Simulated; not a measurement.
# TiSe2: response to strain

TiSe2 is deformed so: equal xx and yy strain of -3 %. What stress and forces result, by LAPW, PAW and all-electron datasets made for the crystal?

A COD entry behind a cell of this session may itself be a prediction, so a difference from it is no test against experiment.

Program: an electronic-structure code. Level of theory: DFT PBE, scalar-relativistic. These are calculated values, not measurements.

### 1 The starting structure

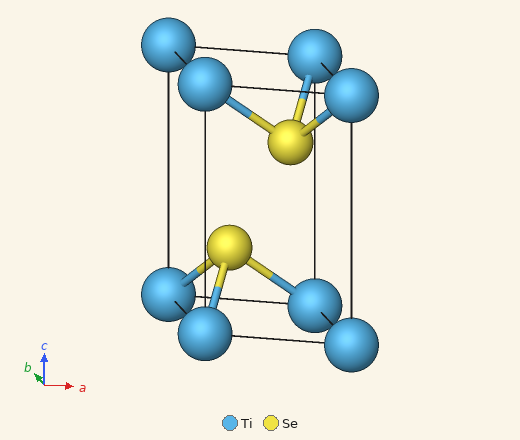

Start, viewed slightly off an axis; titanium blue, selenium yellow. Atoms on the faces are drawn again on the opposite ones.

As a file:

```
CELL_PARAMETERS angstrom
3.53600 0.00000 0.00000
-1.76800 3.06227 0.00000
0.00000 0.00000 6.00400
ATOMIC_POSITIONS crystal
Ti 0.00000 0.00000 0.00000
Se 0.33333 0.66667 0.25520
Se 0.66667 0.33333 0.74480
```

Atoms are numbered in the order of the input: Ti1, Se2, Se3.

### 2 After the deformation

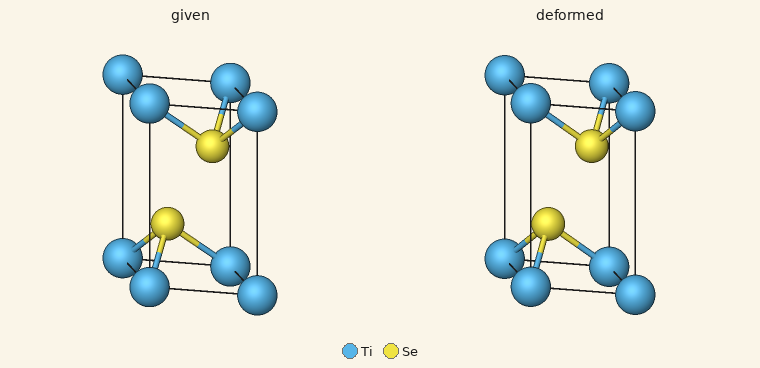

Given and deformed, at one scale.

Space group P-3m1 before, P-3m1 after.

### 3 LAPW, all electrons

Input file input.yaml:

```yaml
crystal:
  lattice:
    - [3.4299217524, 0.0, 0.0]
    - [-1.7149608762, 2.9703993706, 0.0]
    - [0.0, 0.0, 6.004]
  atoms:
    - { symbol: Ti, position: [0.0, 0.0, 0.0] }
    - { symbol: Se, position: [0.3333333333, 0.6666666667, 0.2552] }
    - { symbol: Se, position: [0.6666666667, 0.3333333333, 0.7448] }
kpoints:
  mp_grid: { grid: [12, 12, 6] }
  band_path:
    path:
      - [0.0, 0.0, 0.0]
      - [0.5, 0.0, 0.0]
      - [0.3333333333, 0.3333333333, 0.0]
      - [0.0, 0.0, 0.0]
      - [0.0, 0.0, 0.5]
      - [0.5, 0.0, 0.5]
      - [0.3333333333, 0.3333333333, 0.5]
      - [0.0, 0.0, 0.5]
      - [0.5, 0.0, 0.5]
    npoints: 5
scf:
  occupations: { method: fermi_dirac, width: 0.03 }
hamiltonian:
  xc: pbe
  pseudopotentials: { kind: all_electron, lapw: { basis_error: 0.001 } }
output:
  forces: true
  stress: true
  eigenvalues: true
```

Started as:

```console
$ dft run input.yaml --threads 1 --pin off --max-ram 6144MiB --backend cpu --events-out ev --progress --plain --runs-dir out
```

Standard output, shortened:

```text
LAPW: plane waves up to 8.613 Å⁻¹, error target 1.0e-3 eV per atom; small_component_spin mean_spin; Ti in spheres of 1.255 Å, 12 of its electrons in bands, Dirac shells []; Se in spheres of 1.249 Å, 24 of its electrons in bands, Dirac shells []
[...]
Pseudopotentials: kind: all_electron
Pseudopotential: Ti, LAPW, valence charge 12, Koelling and Harmon's equation, gaussian nucleus
Pseudopotential: Se, LAPW, valence charge 24, Koelling and Harmon's equation, gaussian nucleus
Functional definition: PBE
[...]
Crystal: 3 atoms, lattice volume = 61.170 Å³
Basis set: ecut = 282.610450341156 eV, 665 PW (Γ), exchange–correlation at level 2
Bands: 36, of which v1, the nominal top of the filled ones, is band 30 counted from 1 (29 counted from 0)
Symmetry: 12 space group operations
Space group: P-3m1 (ITA 164), of the structure as read, at distance tolerance 3.9e-5 Å
k-points: 100 of 864
[...]
SCF iter   1: F=—  HF=-155488.313570 eV  |F-HF|=—  |Δ(HF+E_count)|=         —  Δρ=3.20e-2  dr2=1.09e0  ethr=1.81e-3  ⟨swp⟩=2.0  Hψ=23561  notcnv=0
[...]
the basis was enlarged: its passes take 192.8 KiB over the memory plan, 1 of 1 planned eigensolver slots
[...]
SCF iter   8: F=-155487.909394 eV  HF=-155487.909394 eV  |F-HF|=1.28e-9  |Δ(HF+E_count)|=   1.12e-7  Δρ=3.86e-6  dr2=7.87e-9  ethr=2.12e-10  ⟨swp⟩=3.0  Hψ=11482  notcnv=0
[...]
NSCF: frozen V_eff on 41 k-points
SCF converged after 8 iterations
Free energy (F): -155487.909394 eV
[...]
E sigma→0 (E₀):  -155487.907801 eV
Entropy (-TS):   -0.003185 eV (-1.062 meV/atom)
Fermi energy:    11.163837 eV
[...]
--- Forces (eV/Å), atoms counted from 1 ---
  atom   1  Ti     0.00000000    -0.00000000     0.00000000
  atom   2  Se     0.00000000    -0.00000000     0.59411858
  atom   3  Se     0.00000000     0.00000000    -0.59411858
[...]
--- Stress (GPa, compression-positive) ---
        7.548682       0.000000       0.000000
        0.000000       7.548682      -0.000000
        0.000000      -0.000000       6.841016
  P = ⅓ Tr σ = 7.3128 GPa (73.128 kbar)
--- Band table (eV; the first three rows and the last of 100) ---
[...]
```

Wall time 65 s (1 thread of Arm Neoverse V2, shared host); peak memory 0.66 GiB.

Result: pressure 7.31 GPa; no gap; largest force 0.594 eV/Å.

### 4 Frozen-core PAW

Input file input.yaml:

```yaml
crystal:
  lattice:
    - [3.4299217524, 0.0, 0.0]
    - [-1.7149608762, 2.9703993706, 0.0]
    - [0.0, 0.0, 6.004]
  atoms:
    - { symbol: Ti, position: [0.0, 0.0, 0.0] }
    - { symbol: Se, position: [0.3333333333, 0.6666666667, 0.2552] }
    - { symbol: Se, position: [0.6666666667, 0.3333333333, 0.7448] }
kpoints:
  mp_grid: { grid: [12, 12, 6] }
scf:
  occupations: { method: fermi_dirac, width: 0.03 }
hamiltonian:
  xc: pbe
  pseudopotentials: { kind: paw }
output:
  forces: true
  stress: true
  eigenvalues: true
  efg: { contact_densities: true }
  write_density: true
  write_potential: true
  elf: true
  volumetric_format: npy
```

Started as:

```console
$ dft run input.yaml --threads 1 --pin off --max-ram 6144MiB --backend cpu --events-out ev --progress --plain --runs-dir out
```

Standard output, shortened:

```text
[...]
Pseudopotentials: kind: paw
Pseudopotential: Ti, paw, valence charge 12, recommended cutoff 420 eV (normal)
Pseudopotential: Se, paw, valence charge 16, recommended cutoff 420 eV (normal)
Functional definition: PBE
[...]
Crystal: 3 atoms, lattice volume = 61.170 Å³
Basis set: ecut = 420 eV, 1161 PW (Γ), exchange–correlation on 48×48×90 points (8 copies of the dense FFT grid, shifted against one another)
Bands: 27, of which v1, the nominal top of the filled ones, is band 22 counted from 1 (21 counted from 0)
Symmetry: 12 space group operations
Space group: P-3m1 (ITA 164), of the structure as read, at distance tolerance 3.9e-5 Å
k-points: 100 of 864
[...]
SCF iter   1: F=—  HF=-13441.071353 eV  |F-HF|=—  |Δ(HF+E_count)|=         —  Δρ=2.60e-3  dr2=9.18e-3  ethr=1.77e-3  ⟨swp⟩=6.0  Hψ=10239  notcnv=0
[...]
  atom   2  Se    -0.00000000     0.00000000     0.59382912
  atom   3  Se    -0.00000000    -0.00000000    -0.59382912
[...]
--- Stress (GPa, compression-positive) ---
        7.553223      -0.000000      -0.000000
        0.000000       7.553223      -0.000000
       -0.000000      -0.000000       6.837149
  P = ⅓ Tr σ = 7.3145 GPa (73.145 kbar)
--- PAW observables at the nuclei: V_zz in 10²¹ V/m², potentials from the cell's mean, atoms counted from 1 ---
  atom   1  Ti V_zz =    -2.909767   η = 0.0000   by run symmetry: allowed
            electrostatic potential = -2527.963537 V   contact ρ = 56785.090428 e/Å³
  atom   2  Se V_zz =    -3.299445   η = 0.0000   by run symmetry: allowed
            electrostatic potential = -4712.231972 V   contact ρ = 262885.288604 e/Å³
  atom   3  Se V_zz =    -3.299445   η = 0.0000   by run symmetry: allowed
            electrostatic potential = -4712.231972 V   contact ρ = 262885.288604 e/Å³
--- Band table (eV; the first three rows and the last of 100) ---
[... band rows left out ...]
[...]
```

Wall time 12 s (1 thread of Arm Neoverse V2, shared host); peak memory 0.47 GiB.

Result: pressure 7.31 GPa; no gap; largest force 0.594 eV/Å; Vzz Ti1 -2.91 (η = 0.00), Se2 -3.30 (η = 0.00) (10²¹ V/m²).

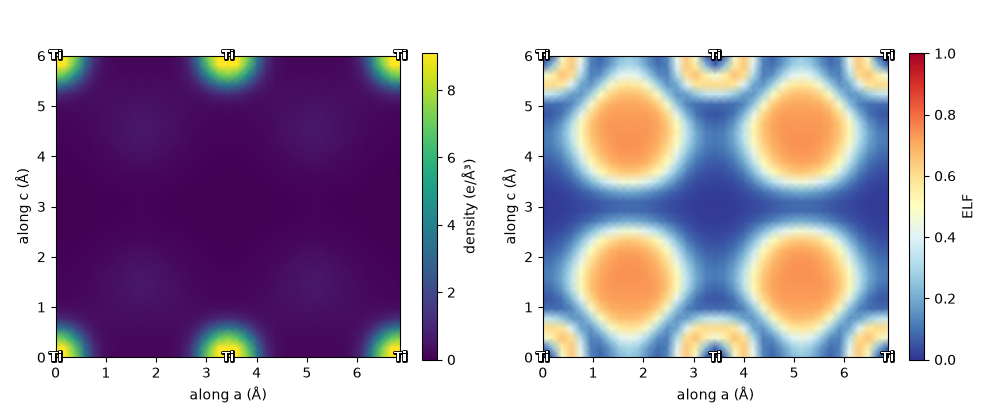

Density (left) and ELF (right) in a lattice plane of the grid's cell (edges 3.43 and 6.00 Å, at 0.000 of the third edge), which holds Ti. Only atoms in the plane are labelled; the density scale stops at 9.09 e/Å³. Both are smooth fields of the valence electrons: close to the nuclei they are not physical.

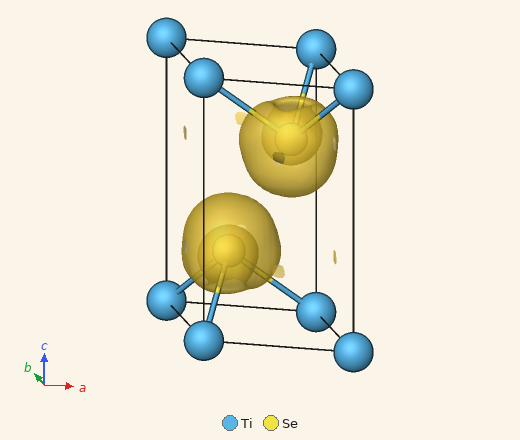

Surface of ELF = 0.74, drawn in one cell.

Outside the cores ELF peaks at 0.86 beside Se, off the lines to its neighbours, 0.8 Å from Se; 0.80 on the Se–Ti line, 0.8 Å from Se.

### 5 All-electron PAW on datasets made for the crystal

Changes to input.yaml since step 4:

```diff
@@ -15,3 +15,3 @@
   xc: pbe
-  pseudopotentials: { kind: paw }
+  pseudopotentials: { kind: all_electron, datasets: crystal }
 output:
@@ -21,5 +21 @@
   efg: { contact_densities: true }
-  write_density: true
-  write_potential: true
-  elf: true
-  volumetric_format: npy
```

Started as:

```console
$ dft run input.yaml --threads 1 --pin off --max-ram 6144MiB --backend cpu --events-out ev --progress --plain --runs-dir out
```

Standard output, shortened:

```text
[...]
Pseudopotentials: kind: all_electron
Pseudopotential: Ti, paw, valence charge 12, recommended cutoff 220 eV (normal), Koelling and Harmon's equation, gaussian nucleus
Pseudopotential: Se, paw, valence charge 16, recommended cutoff 220 eV (normal), Koelling and Harmon's equation, gaussian nucleus
Functional definition: PBE
[...]
Crystal: 3 atoms, lattice volume = 61.170 Å³
Basis set: ecut = 220 eV, 417 PW (Γ), exchange–correlation on 48×48×72 points (8 copies of the dense FFT grid, shifted against one another)
Bands: 12, of which v1, the nominal top of the filled ones, is band 8 counted from 1 (7 counted from 0)
Symmetry: 12 space group operations
Space group: P-3m1 (ITA 164), of the structure as read, at distance tolerance 3.9e-5 Å
k-points: 100 of 864
[...]
--- Stress (GPa, compression-positive) ---
        7.543616      -0.000000      -0.000000
       -0.000000       7.543616      -0.000000
       -0.000000      -0.000000       6.836541
  P = ⅓ Tr σ = 7.3079 GPa (73.079 kbar)
  It holds what live shells' own plane waves past their cutoff add
--- PAW observables at the nuclei: V_zz in 10²¹ V/m², potentials from the cell's mean, atoms counted from 1 ---
  atom   1  Ti V_zz =    -2.854350   η = 0.0000   by run symmetry: allowed
            electrostatic potential = -2527.843167 V   contact ρ = 56832.524975 e/Å³
  atom   2  Se V_zz =    -3.342687   η = 0.0000   by run symmetry: allowed
            electrostatic potential = -4712.184719 V   contact ρ = 262955.727489 e/Å³
  atom   3  Se V_zz =    -3.342687   η = 0.0000   by run symmetry: allowed
            electrostatic potential = -4712.184719 V   contact ρ = 262955.727489 e/Å³
--- Band table (eV; the first three rows and the last of 100) ---
  k-point 0: bands = ["-3.1376", "-1.6245", "5.4666", "8.8883", "8.8883", "11.2308", "11.7145", "11.7145", "11.7513", "11.8769"]
[...]
```

Run time: 24 s. Hardware: 1 thread of Arm Neoverse V2, shared host; peak memory 0.74 GiB.

Read from it: pressure 7.31 GPa; no gap; largest force 0.594 eV/Å; Vzz Ti1 -2.85 (η = 0.00), Se2 -3.34 (η = 0.00) (10²¹ V/m²).

### 6 Side by side

Stress (GPa, compression positive):

```
          method    xx    yy    zz    yz    xz    xy
            LAPW  7.55  7.55  6.84  0.00  0.00  0.00
             PAW  7.55  7.55  6.84  0.00  0.00  0.00
crystal datasets  7.54  7.54  6.84  0.00  0.00  0.00
```

Forces (eV/Å):

| atom | LAPW x | LAPW y | LAPW z | PAW x | PAW y | PAW z | crystal datasets x | crystal datasets y | crystal datasets z |
| --- | --- | --- | --- | --- | --- | --- | --- | --- | --- |
| Ti1 | 0.000 | 0.000 | 0.000 | 0.000 | 0.000 | 0.000 | 0.000 | 0.000 | 0.000 |
| Se2 | 0.000 | 0.000 | 0.594 | 0.000 | 0.000 | 0.594 | 0.000 | 0.000 | 0.594 |
| Se3 | 0.000 | 0.000 | -0.594 | 0.000 | 0.000 | -0.594 | 0.000 | 0.000 | -0.594 |

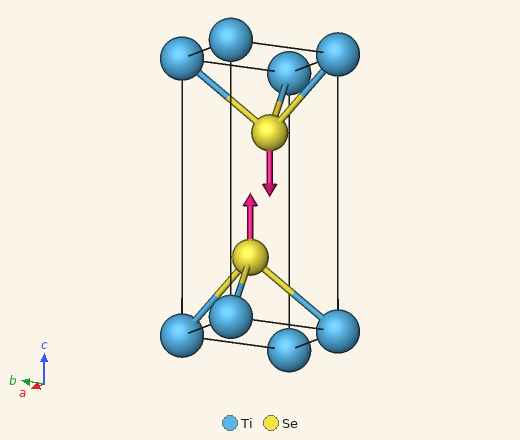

Forces of the LAPW run as arrows; the longest is 0.594 eV/Å.

| method | pressure (GPa) | largest force (eV/Å) | Vzz Ti1 (10²¹ V/m²) | Vzz Se2 (10²¹ V/m²) | SCF cycles, all passes |
| --- | --- | --- | --- | --- | --- |
| LAPW | 7.31 | 0.594 | – | – | 8 |
| PAW | 7.31 | 0.594 | -2.91 | -3.30 | 6 |
| crystal datasets | 7.31 | 0.594 | -2.85 | -3.34 | 11 |

### 7 Results

| quantity | value |
| --- | --- |
| pressure | LAPW 7.31, PAW 7.31, crystal datasets 7.31 GPa |
| largest shear or deviatoric stress (LAPW) | 0.47 GPa |

The largest part of the stress beyond the pressure is 0.47 GPa in size, in the zz component; the atoms are carried along and not relaxed. No run of the undeformed cell stands beside it, so the pressure holds what the given cell had before the change. PAW: stress within 0.01 GPa of LAPW, forces within 1 meV/Å. Crystal datasets: stress within 0.01 GPa of LAPW, forces within 1 meV/Å.
